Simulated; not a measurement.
# Run report: CrNi, single-point calculation

System: CrNi (R-3m, 2 atoms in the cell).
Method: DFT, LDA, PAW with the program's default frozen-core files, scalar-relativistic, spin-polarised.

The structure derives from a Materials Project entry. It belongs to a series of runs on one base structure; here: free moments from the typed start, PAW files. Figures and captions count atoms from 1; the log counts them from 0 in places.

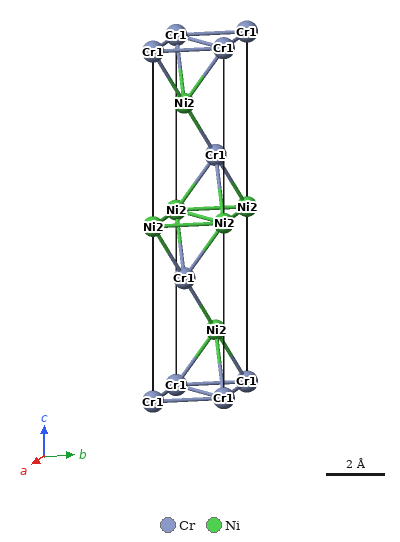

**Figure 1.** The structure (ball-and-stick view of the cell 3 times as large as that of the calculation, set on its symmetry axes, seen slightly off an axis; atoms are numbered from 1 in the order of the input).

**Results in brief**

- outcome: converged
- space group (tolerance 0.01 Å): R-3m (166)
- electrons treated: 32
- free energy: −9096.1381 eV
- Fermi energy: 18.621 eV
- net moment of the cell: 0.00 μB
- integrated absolute moment: 0.00 μB
- pressure: −15.21 GPa
- largest force (length of the vector): under 0.001 eV/Å
- hardware: 2 threads of Arm Neoverse V2, 24 GiB of memory available, shared host
- wall time: 14 s (CPU time 27 s)
- peak memory: 0.42 GiB

**Notes**

The program warns: starting moments were lost or changed. The cell is under a tension of 15.2 GPa at this level, so it is not at its volume of zero pressure.

**Input**
```yaml
crystal:
  lattice:
    - [1.2444927944, 0.7185082499, 4.1478027932]
    - [-1.2444927944, 0.7185082499, 4.1478027932]
    - [0.0, -1.4370164997, 4.1478027932]
  atoms:
    - { symbol: Cr, position: [0.0, 0.0, 0.0], spin: 3.0 }
    - { symbol: Ni, position: [0.5, 0.5, 0.5], spin: 1.5 }
magnetization:
  spin_polarized: true
kpoints:
  mp_grid: { grid: [12, 12, 12] }
scf:
  occupations: { method: fermi_dirac, width: 0.05 }
  lower_state_search: "off"
hamiltonian:
  xc: lda
  pseudopotentials: { kind: paw }
output:
  forces: true
  stress: true
  eigenvalues: true
  write_density: true
  write_potential: true
  elf: true
  volumetric_format: npy
```

Launched with:
```bash
dft run input.yaml --threads 2 --pin off --max-ram 5120MiB --backend cpu --events-out ev --progress --plain --runs-dir out
```

**What the program printed**
```
basis.fft_grid_basis auto: the FFT boxes are laid along the combinations [[1, -1, 0], [0, 1, 0], [0, -1, 1]] of the cell's own vectors, 2.489, 4.390 and 2.489 Å long. The dense box has 18×30×18 points. Along the cell's own vectors, as sized, it would have 30×30×30, 2.78 times as many. Of the 12 symmetry operations that the crystal satisfies within crystal.symmetry.tolerance (time reversal apart; of a slab, those that keep its plane) the dense box along the cell's own vectors carries 12, and the one as laid loses 8 of those. basis.fft_grid_basis: typed keeps the cell's own vectors: state it where this run's energies or levels are differenced outside the engine with another run's, or held beside a run that keeps those vectors. Those combinations have planes normal to reciprocal vector 3, as the cell's own vectors have. Each planar average written beside output.write_density, output.write_potential has a row for each plane of the box: 18. The volumetric files lie along those combinations, not along the cell's own vectors: a cube or XSF file states them, and fields.json those of NumPy files.
Engine: dft, aarch64-unknown-linux-gnu
Pseudopotentials: kind: paw
Pseudopotential: Cr, paw, valence charge 14, recommended cutoff 420 eV (normal), Cr.paw
Pseudopotential: Ni, paw, valence charge 18, recommended cutoff 420 eV (normal), Ni.paw
Functional definition: SPW92
  exchange = slater_x
  correlation = pw_c
Crystal: 2 atoms, lattice volume = 22.253 Å³
Basis set: ecut = 420 eV, 421 PW (Γ), FFT grids on a1−a2, a2, −a2+a3
Bands: 23, of which v1, the nominal top of the filled ones, is band 16 counted from 1 (15 counted from 0)
Symmetry: 12 space group operations
Space group: R-3m (ITA 166), of the structure as read, at distance tolerance 2.8e-5 Å
Magnetic group: BNS 166.97 (UNI 1327), of the structure as read, at distance tolerance 2.8e-5 Å
k-points: 189 of 1728
Non-local potential: Cr, projectors of the file, l = 0: 3, l = 1: 2, l = 2: 3, l = 3: 1
Non-local potential: Ni, projectors of the file, l = 0: 3, l = 1: 2, l = 2: 3, l = 3: 1
PAW form: soft (Blöchl's): semilocal exchange-correlation on the pseudo side does not see the compensation charge
PAW frozen core: Cr, regenerated for the run's functional, and the local potential with it (the file was generated under x = pbe(κ = 0.804, μ = 0.2195149727645171), c = pbe(β = 0.06672455060314922))
PAW frozen core: Ni, regenerated for the run's functional, and the local potential with it (the file was generated under x = pbe(κ = 0.804, μ = 0.2195149727645171), c = pbe(β = 0.06672455060314922))
PAW one-centre angular grid: Cr, 590 points (default); XC on 64 Gauss nodes
PAW one-centre angular grid: Ni, 590 points (default); XC on 64 Gauss nodes
Initial density: superposition of atomic densities (chi_scale 0.1, normalization cell)
Starting moments: Σ|m| = 4.5 μB on 2 of 2 sites
Initial wavefunctions: pseudopotential atomic-orbital guess
Functional: x = slater, c = lda
SCF iter   1: F=—  HF=-9099.164712 eV  |F-HF|=—  |Δ(HF+E_count)|=         —  Δρ=2.86e-1 (↑2.86e-1 ↓2.27e-1)  dr2=3.52e1  dr2_m=7.33e0  M=1.496 μB ∫|m|=1.524 μB  β_m=0.30  ethr=3.10e-3  ⟨swp⟩=4.1  Hψ=31436  notcnv=0
preconditioner: auto → none  [metal: Δε(μ)=0.002 eV  Ē_g=10.638 eV  σ=0.050 eV  W_gap=0.01  n_scr=2 (ndim 8)  ℏωp=31.5 eV  f_vac=0.000  D(μ)=1.97/eV (n_scr^D=28)  sad-step TF]
SCF iter   2: F=—  HF=-9096.600547 eV  |F-HF|=—  |Δ(HF+E_count)|=    2.56e0  Δρ=1.67e-1 (↑1.67e-1 ↓1.45e-1)  dr2=9.96e0  dr2_m=1.47e0  M=2.086 μB ∫|m|=2.116 μB  β_m=0.30  ethr=3.10e-3  ⟨swp⟩=3.0  Hψ=20997  notcnv=0  defer=629
SCF iter   3: F=—  HF=-9096.265658 eV  |F-HF|=—  |Δ(HF+E_count)|=   3.35e-1  Δρ=1.55e-1 (↑1.08e-1 ↓1.55e-1)  dr2=8.15e0  dr2_m=1.95e0  M=1.540 μB ∫|m|=1.564 μB  β_m=0.30  ethr=3.10e-3  ⟨swp⟩=2.8  Hψ=20598  notcnv=0  defer=430
SCF iter   4: F=—  HF=-9095.835552 eV  |F-HF|=—  |Δ(HF+E_count)|=   4.30e-1  Δρ=6.63e-2 (↑6.24e-2 ↓6.63e-2)  dr2=4.65e-2  dr2_m=8.10e-1  M=1.512 μB ∫|m|=1.542 μB  β_m=0.30  ethr=3.10e-3  ⟨swp⟩=2.1  Hψ=13626  notcnv=0  defer=484
SCF iter   5: F=—  HF=-9095.902898 eV  |F-HF|=—  |Δ(HF+E_count)|=   6.73e-2  Δρ=5.77e-2 (↑5.77e-2 ↓5.59e-2)  dr2=4.84e-2  dr2_m=6.46e-1  M=1.311 μB ∫|m|=1.343 μB  β_m=0.30  ethr=1.45e-4  ⟨swp⟩=2.9  Hψ=18282  notcnv=0  defer=467
SCF iter   6: F=—  HF=-9095.973760 eV  |F-HF|=—  |Δ(HF+E_count)|=   7.09e-2  Δρ=4.71e-2 (↑4.31e-2 ↓4.71e-2)  dr2=2.32e-1  dr2_m=3.67e-1  M=1.260 μB ∫|m|=1.290 μB  β_m=0.30  ethr=1.45e-4  ⟨swp⟩=2.6  Hψ=13557  notcnv=0  defer=467
SCF iter   7: F=—  HF=-9096.016185 eV  |F-HF|=—  |Δ(HF+E_count)|=   4.24e-2  Δρ=4.38e-2 (↑4.33e-2 ↓4.38e-2)  dr2=1.71e-1  dr2_m=3.52e-1  M=1.068 μB ∫|m|=1.098 μB  β_m=0.30  ethr=1.45e-4  ⟨swp⟩=2.3  Hψ=11967  notcnv=0  defer=447
SCF iter   8: F=—  HF=-9096.039966 eV  |F-HF|=—  |Δ(HF+E_count)|=   2.38e-2  Δρ=3.32e-2 (↑3.32e-2 ↓3.25e-2)  dr2=2.48e-3  dr2_m=2.19e-1  M=1.006 μB ∫|m|=1.034 μB  β_m=0.30  ethr=1.45e-4  ⟨swp⟩=2.1  Hψ=12409  notcnv=0  defer=428
SCF iter   9: F=—  HF=-9096.064371 eV  |F-HF|=—  |Δ(HF+E_count)|=   2.44e-2  Δρ=3.06e-2 (↑3.06e-2 ↓2.97e-2)  dr2=5.64e-2  dr2_m=1.73e-1  M=0.908 μB ∫|m|=0.934 μB  β_m=0.30  ethr=7.76e-6  ⟨swp⟩=2.1  Hψ=11467  notcnv=0  defer=421
SCF iter  10: F=—  HF=-9096.079743 eV  |F-HF|=—  |Δ(HF+E_count)|=   1.54e-2  Δρ=2.72e-2 (↑2.72e-2 ↓2.43e-2)  dr2=2.29e-2  dr2_m=1.29e-1  M=0.831 μB ∫|m|=0.855 μB  β_m=0.30  ethr=7.76e-6  ⟨swp⟩=1.9  Hψ=10214  notcnv=0  defer=419
Mixer restart at iter 10: flushing history
spin-set hold released at iteration 10 (site moments contracting): the magnetisation degrees of freedom join the quasi-Newton model from the next iteration; the mixer history was flushed
SCF iter  11: F=—  HF=-9096.120510 eV  |F-HF|=—  |Δ(HF+E_count)|=   4.08e-2  Δρ=3.66e-2 (↑3.17e-2 ↓3.66e-2)  dr2=8.36e-1  dr2_m=6.97e-2  M=0.817 μB ∫|m|=0.839 μB  β_m=0.28  ethr=7.76e-6  ⟨swp⟩=2.3  Hψ=16673  notcnv=0  defer=415  recentre
SCF iter  12: F=—  HF=-9096.120841 eV  |F-HF|=—  |Δ(HF+E_count)|=   3.31e-4  Δρ=3.64e-2 (↑3.18e-2 ↓3.64e-2)  dr2=6.20e-1  dr2_m=1.07e-1  M=0.741 μB ∫|m|=0.762 μB  β_m=0.05  ethr=7.76e-6  ⟨swp⟩=2.4  Hψ=19644  notcnv=0  defer=378
SCF iter  13: F=—  HF=-9096.099152 eV  |F-HF|=—  |Δ(HF+E_count)|=   2.17e-2  Δρ=1.96e-2 (↑1.96e-2 ↓1.95e-2)  dr2=1.48e-2  dr2_m=7.47e-2  M=0.709 μB ∫|m|=0.730 μB  β_m=0.05  ethr=7.76e-6  ⟨swp⟩=2.1  Hψ=17100  notcnv=0  defer=377
SCF iter  14: F=—  HF=-9096.112936 eV  |F-HF|=—  |Δ(HF+E_count)|=   1.38e-2  Δρ=1.65e-2 (↑1.27e-2 ↓1.65e-2)  dr2=6.86e-3  dr2_m=4.21e-2  M=0.598 μB ∫|m|=0.617 μB  β_m=0.17  ethr=7.76e-6  ⟨swp⟩=2.2  Hψ=15231  notcnv=0  defer=380
SCF iter  15: F=—  HF=-9096.133710 eV  |F-HF|=—  |Δ(HF+E_count)|=   2.08e-2  Δρ=7.98e-3 (↑7.98e-3 ↓6.94e-3)  dr2=1.25e-2  dr2_m=6.84e-3  M=0.295 μB ∫|m|=0.307 μB  β_m=0.60  ethr=7.76e-6  ⟨swp⟩=2.0  Hψ=16621  notcnv=0  defer=381
SCF iter  16: F=—  HF=-9096.138199 eV  |F-HF|=—  |Δ(HF+E_count)|=   4.49e-3  Δρ=7.21e-3 (↑4.41e-3 ↓7.21e-3)  dr2=2.50e-2  dr2_m=1.38e-3  M=0.094 μB ∫|m|=0.100 μB  β_m=0.69  ethr=7.76e-6  ⟨swp⟩=2.0  Hψ=17421  notcnv=0  defer=395
SCF iter  17: F=—  HF=-9096.138688 eV  |F-HF|=—  |Δ(HF+E_count)|=   4.89e-4  Δρ=5.42e-3 (↑3.48e-3 ↓5.42e-3)  dr2=2.04e-2  dr2_m=7.27e-4  M=0.066 μB ∫|m|=0.069 μB  β_m=0.72  ethr=7.76e-6  ⟨swp⟩=1.6  Hψ=10296  notcnv=0  defer=387
SCF iter  18: F=—  HF=-9096.137983 eV  |F-HF|=—  |Δ(HF+E_count)|=   7.05e-4  Δρ=2.20e-3 (↑1.42e-3 ↓2.20e-3)  dr2=1.59e-3  dr2_m=3.82e-4  M=0.044 μB ∫|m|=0.047 μB  β_m=0.76  ethr=7.76e-6  ⟨swp⟩=1.0  Hψ=8306  notcnv=0  defer=387
SCF iter  19: F=—  HF=-9096.138040 eV  |F-HF|=—  |Δ(HF+E_count)|=   5.72e-5  Δρ=1.03e-3 (↑1.03e-3 ↓3.76e-4)  dr2=1.56e-4  dr2_m=8.10e-5  M=0.013 μB ∫|m|=0.015 μB  β_m=0.88  ethr=4.97e-6  ⟨swp⟩=1.1  Hψ=8401  notcnv=0  defer=382
SCF iter  20: F=—  HF=-9096.138066 eV  |F-HF|=—  |Δ(HF+E_count)|=   2.52e-5  Δρ=5.06e-4 (↑3.95e-4 ↓5.06e-4)  dr2=8.43e-5  dr2_m=9.67e-6  M=-0.010 μB ∫|m|=0.010 μB  β_m=0.77  ethr=4.88e-7  ⟨swp⟩=1.6  Hψ=9885  notcnv=0  defer=380
SCF iter  21: F=—  HF=-9096.138057 eV  |F-HF|=—  |Δ(HF+E_count)|=   8.71e-6  Δρ=9.54e-5 (↑6.41e-5 ↓9.54e-5)  dr2=1.15e-6  dr2_m=8.85e-7  M=-0.001 μB ∫|m|=0.001 μB  β_m=0.88  ethr=2.64e-7  ⟨swp⟩=2.0  Hψ=10898  notcnv=0  defer=380
SCF iter  22: F=—  HF=-9096.138057 eV  |F-HF|=—  |Δ(HF+E_count)|=   1.19e-7  Δρ=4.85e-5 (↑4.85e-5 ↓1.91e-5)  dr2=4.88e-7  dr2_m=7.84e-8  M=0.000 μB ∫|m|=0.000 μB  β_m=0.88  ethr=3.60e-9  ⟨swp⟩=2.3  Hψ=12456  notcnv=0  defer=379
SCF iter  23: F=—  HF=-9096.138057 eV  |F-HF|=—  |Δ(HF+E_count)|=   4.11e-8  Δρ=2.77e-5 (↑2.26e-5 ↓2.77e-5)  dr2=3.76e-7  dr2_m=3.21e-9  M=0.000 μB ∫|m|=0.000 μB  β_m=0.72  ethr=1.53e-9  ⟨swp⟩=2.4  Hψ=13740  notcnv=0  defer=379
iter 24 did not close the SCF: its close was put off for a magnetic moment that had not settled (scf_convergence_deferred on its scf_iter line)
SCF iter  24: F=-9096.138057 eV  HF=-9096.138057 eV  |F-HF|=3.60e-8  |Δ(HF+E_count)|=   3.76e-8  Δρ=8.68e-6 (↑6.58e-6 ↓8.68e-6)  dr2=3.80e-8  dr2_m=5.85e-10  M=0.000 μB ∫|m|=0.000 μB  β_m=0.81  ethr=3.13e-10  ⟨swp⟩=9.8  Hψ=50905  notcnv=0
SCF iter  25: F=-9096.138057 eV  HF=-9096.138057 eV  |F-HF|=3.68e-9  |Δ(HF+E_count)|=   3.03e-9  Δρ=2.61e-6 (↑2.17e-6 ↓2.61e-6)  dr2=3.73e-9  dr2_m=2.89e-11  M=0.000 μB ∫|m|=0.000 μB  ethr=1.19e-10  ⟨swp⟩=5.0  Hψ=42289  notcnv=0
WARN: the starting moments were not kept: the SCF closed with an absolute magnetisation of 1.5e-5 μB, where they sum to 4.5 μB in size (2 sites). That is at most 0.1 of that sum. Measured as dr2_m measures the in/out step, that magnetisation stands 1.7e-10 eV from none, at or under the dr2_threshold of 1.0e-7 eV: it is no larger than a step whose dr2_m would equal this threshold. The system may hold no moment; this SCF shows only that its start led to no more than that. To try another start: raise the starting moments (crystal.atoms[].spin, magnetization.per_species, magnetization.initial_magnetization, or on a non-collinear deck that types none of these the spinor_matrix: blocks that start its atoms; where the total moment is fixed, keep their sum and leave initial_magnetization as it is; typed ones take the place of any that the run laid by itself, positive ones on a crystal's lanthanoids without a Hubbard term where scf.initial_density.shell_occupations: [] is typed) or, if the notice of its spin-set hold's release reads "site moments contracting" or "site moments show no strong build", lengthen the hold (scf.mixing.spin_hold: { on: { confirm: 4 } }). Each may lead to a state that holds a moment. A second SCF, from the converged charge density, with the starting moments and any scf.initial_density.shell_occupations laid on it anew, would have followed, and was not run: the deck does not ask for one (magnetization.retry_lost_moments is false, the default). To let it run, set magnetization.retry_lost_moments: true and run the deck again, where that key's refused combinations let it; where memory then withholds it, that run's warning says so.
SCF 1 converged in 25 iterations: F = -9096.138057 eV  dr2 = 3.73e-9
  greatest PAW one-centre occupation: 1.001 electrons in one spin orbital (limit 2), on the Ni atom at site 1 (counted from 0), in its partial waves of l = 1
```

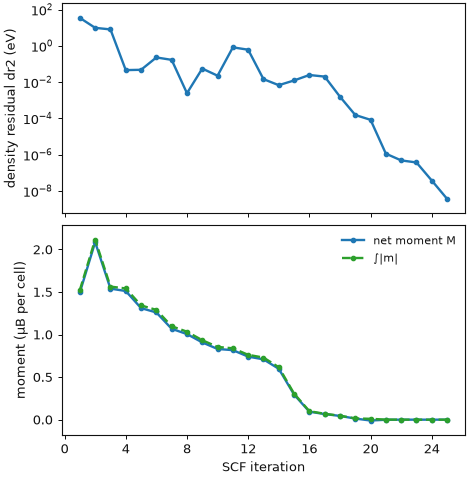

**Figure 2.** Convergence of the self-consistent field: density residual dr2 and magnetic moment against the SCF iteration. The residual falls unevenly and jumps up by a factor of two or more 4 times on the way down. The net moment goes from 1.5 to 0.0 μB per cell, with excursions between 0.0 and 2.1 on the way, and ∫|m| falls to zero.

```
SCF converged after 25 iterations
Magnetization: 0.0000 μB (16.0000 up, 16.0000 down)
Absolute magnetization: 0.0000 μB (∫|ρ↑−ρ↓|, with the PAW one-centre terms)
Spin contamination: 0.0000 ħ² per cell (⟨S²⟩ above its minimum at these occupations)
Per-site moments (μB) at R_I (Å): [(9.509246713415561e-6, 1.0267065553909147), (4.579664501379051e-6, 1.0267065553909147)]
Free energy (F): -9096.138057 eV
Harris-Foulkes:  -9096.138057 eV  (|F-HF|=3.68e-9)
Internal energy: -9096.112798 eV  (E = F + TS)
E sigma→0 (E₀):  -9096.125428 eV
Entropy (-TS):   -0.025259 eV (-12.629 meV/atom)
Fermi energy:    18.621059 eV
--- Per-component energies (eV) ---
  E_band       = -426.633642
  E_kinetic    = 627.241898
  E_local      = -4720.251668  (includes V_loc(G=0)·N_el)
  E_nonlocal   = 719.657732
  E_hartree    = 1998.779126
  E_xc         = -224.127462
  E_vxc        = -288.507160  (∫ρ·V_xc dr)
  E_paw        = -2702.079410  (= ΣΔE_a)
  E_vpaw       = -762.329329  (= ΣTr[D̂ρ^β])
  E_aug_tail   = 0.000771  (compensation charges beyond the density's cutoff)
  E_ewald      = -4796.133031
  E_core_change = 0.799245  (= ΣΔE_core)
  E_smearing   = -0.025259  (= −TS)
  E_closure    = 0.000000  (closes the sum)
  Σ components = -9096.138057   (vs F -9096.138057, Δ=0.00e0)
--- Forces (eV/Å), atoms counted from 1 ---
  atom   1  Cr     0.00000000    -0.00000000    -0.00000000
  atom   2  Ni     0.00000000     0.00000000     0.00000000
  max |Σ_I F_I| component: 1.68e-28 eV/Å
--- Stress (GPa, compression-positive) ---
      -16.392149      -0.000000       0.000000
        0.000000     -16.392149       0.000000
        0.000000       0.000000     -12.832514
  P = ⅓ Tr σ = -15.2056 GPa (-152.056 kbar)
--- Band table (eV; the first three rows and the last of 378) ---
  k-point 0 ↑: bands = ["-84.0076", "-52.3941", "-44.9979", "-44.6426", "-44.6426", "-24.1928", "-23.5296", "-23.5296", "10.0180", "13.9978", "16.5241", "16.5241", "16.8174", "17.0842", "17.0842", "18.4829", "18.6404", "18.6404", "20.2765", "20.2765", "26.1280", "38.8940", "40.3833"]
  k-point 1 ↑: bands = ["-84.0061", "-52.3831", "-44.9963", "-44.6541", "-44.6454", "-24.1842", "-23.5885", "-23.5429", "10.2759", "14.1757", "16.4319", "16.6227", "16.8286", "16.9033", "17.1087", "18.0686", "18.6066", "18.7710", "20.2201", "20.9253", "26.1861", "38.4585", "40.0504"]
  k-point 2 ↑: bands = ["-84.0018", "-52.3531", "-44.9920", "-44.6856", "-44.6532", "-24.1606", "-23.7480", "-23.5792", "11.0190", "14.6388", "16.1367", "16.3424", "16.8902", "17.0485", "17.1611", "17.6142", "18.3620", "19.1729", "20.0639", "22.1849", "26.4342", "35.7963", "38.8008"]
  k-point 188 ↓: bands = ["-84.0076", "-52.3952", "-44.9950", "-44.6425", "-44.6425", "-24.2015", "-23.5299", "-23.5299", "11.7722", "12.7790", "15.8647", "16.6306", "16.6306", "16.9608", "17.4584", "17.4584", "18.2974", "18.2974", "19.9955", "19.9955", "32.6857", "34.2957", "39.7299"]
```

**File rho_z.tsv**
```
# z_ang	rho[e/angstrom^3]	rho_spin[e/angstrom^3]
# format = dft-planar-average/11
# lattice	1.244492794	0.718508250	4.147802793
# lattice	-1.244492794	0.718508250	4.147802793
# lattice	0.000000000	-1.437016500	4.147802793
# sites	2
# site	24	0.000000000	0.000000000	0.000000000
# site	28	0.000000000	0.000000000	6.221704190
0.000000	1.582007e0	1.413527e-6
0.243871	1.497584e0	1.288603e-6
0.487742	1.285891e0	9.933785e-7
0.731613	1.049187e0	6.900416e-7
0.975484	9.025992e-1	4.895464e-7
1.219355	9.422415e-1	4.162525e-7
1.463226	1.229778e0	4.752223e-7
1.707098	1.736701e0	6.958532e-7
1.950969	2.261693e0	1.016152e-6
2.194840	2.490502e0	1.180625e-6
2.438711	2.261693e0	1.016152e-6
2.682582	1.736701e0	6.958532e-7
2.926453	1.229778e0	4.752223e-7
3.170324	9.422415e-1	4.162525e-7
3.414195	9.025992e-1	4.895464e-7
3.658066	1.049187e0	6.900416e-7
3.901937	1.285891e0	9.933785e-7
4.145808	1.497584e0	1.288603e-6
```

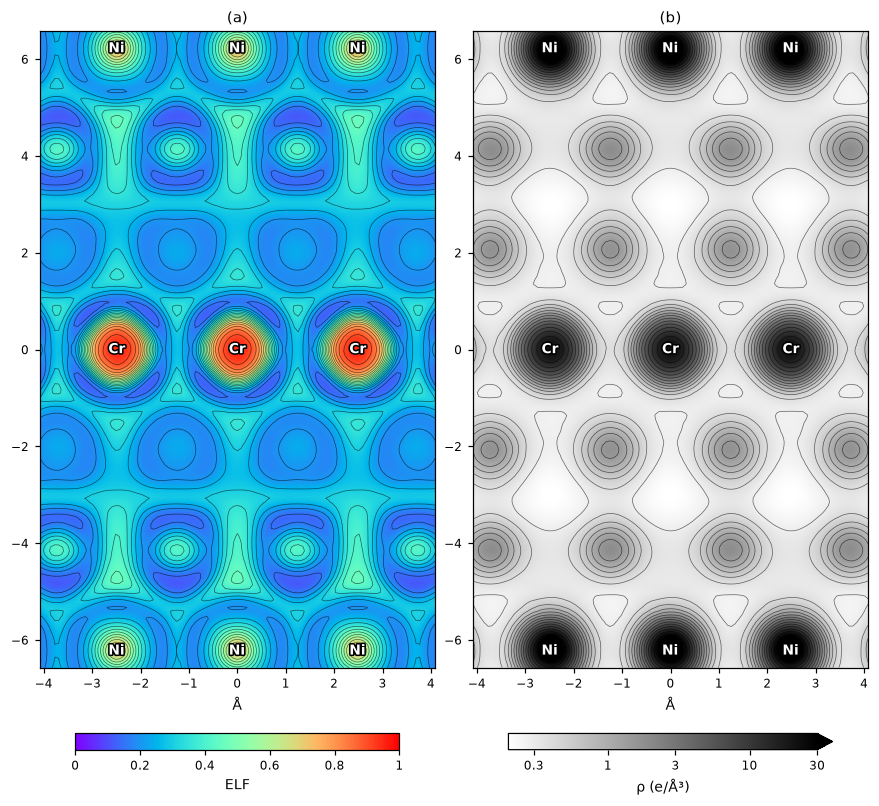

**Figure 3.** (a) ELF; (b) valence charge density (pseudo) on the (010) plane of the conventional cell. Cr–Cr (2.49 Å): ρ is about 0.38 e/Å³ halfway; the ELF is about 0.30 at the midpoint (no localised pair between them). Ni–Ni (2.49 Å): ρ is about 0.34 e/Å³ halfway; the ELF is about 0.25 at the midpoint; no shared electron pair. Away from the nuclei the density in this plane falls to 0.2 e/Å³ at its lowest. The strong features right at Cr and Ni lie inside the PAW spheres (semicore, d or f shells) and say nothing about bonding. In a PAW calculation such maps are meaningful between the atoms, not at the nuclei.

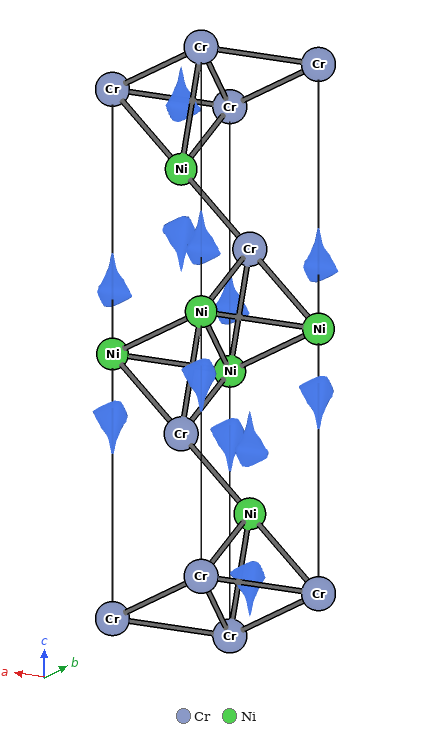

**Figure 4.** Isosurface of the ELF at 0.4 (blue), seen at an oblique angle. Core shells and regions of very low density are left out. Sticks mark near contacts. The outline is the cell set on symmetry axes. Along the contacts the grid gives the following. Cr–Cr (2.49 Å): the ELF is about 0.30 at the midpoint (no localised pair between them). Ni–Ni (2.49 Å): the ELF is about 0.25 at the midpoint (no localised pair between them).
